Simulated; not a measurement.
Given this structure:

```cif
data_structure
_symmetry_space_group_name_H-M 'P 1'
_symmetry_Int_Tables_number 1
_cell_length_a 2.9331
_cell_length_b 2.9331
_cell_length_c 2.8772
_cell_angle_alpha 90.000
_cell_angle_beta 90.000
_cell_angle_gamma 120.000
_cell_volume 21.44
loop_
_atom_site_label
_atom_site_type_symbol
_atom_site_fract_x
_atom_site_fract_y
_atom_site_fract_z
_atom_site_occupancy
Ta1 Ta 0.33333 0.66667 0.50000 1
N1 N 0.00000 0.00000 0.00000 1
```

### Work out the structure from the coordinates.

The stoichiometry is TaN. It belongs to space group P-6m2 (No. 187) and has a primitive hexagonal lattice. Its structure type: tungsten carbide (WC) type. One cell contains 1 Ta, 1 N, 2 atoms in all. The coordination shell of Ta holds eight Ta and six N (2.88 to 2.93 Å to Ta, 2.22 Å to N). N is linked to six Ta in a trigonal prismatic arrangement at 2.22 Å. The bonds build a three-dimensional framework.

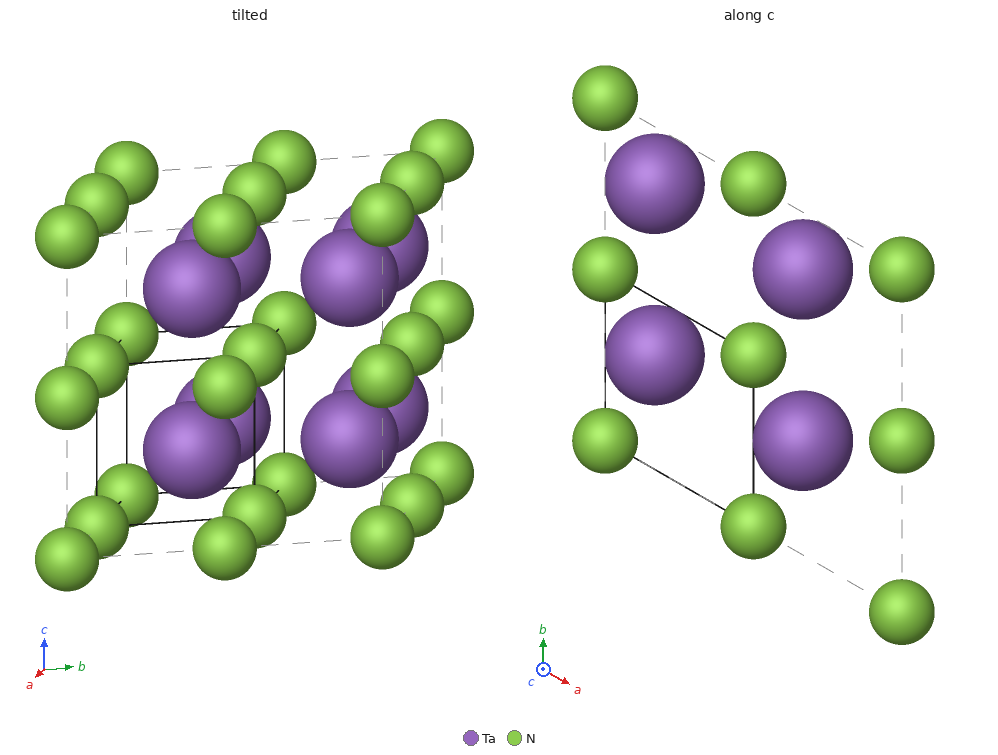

The image is a spheres-only drawing of a crystal, viewed slightly off an axis and along the c axis. Shown are 2×2×2 repeats of the conventional unit cell, one of them outlined in solid lines.

Its origin is a structure as deposited in the Crystallography Open Database. Earlier steps of the study may have refined or changed the cell and positions. It went into a calculation with the program.

The PBEsol phonon run behind this took 61 s (wall time) on one thread of AMD EPYC 7R43 (Zen 3), with a peak memory of 0.91 GiB. Launch command: `dft run input.yaml --threads 1 --pin off --max-ram 3072MiB --backend cpu --events-out ev --progress --plain --runs-dir out`. The host was shared, and the program was a development build.
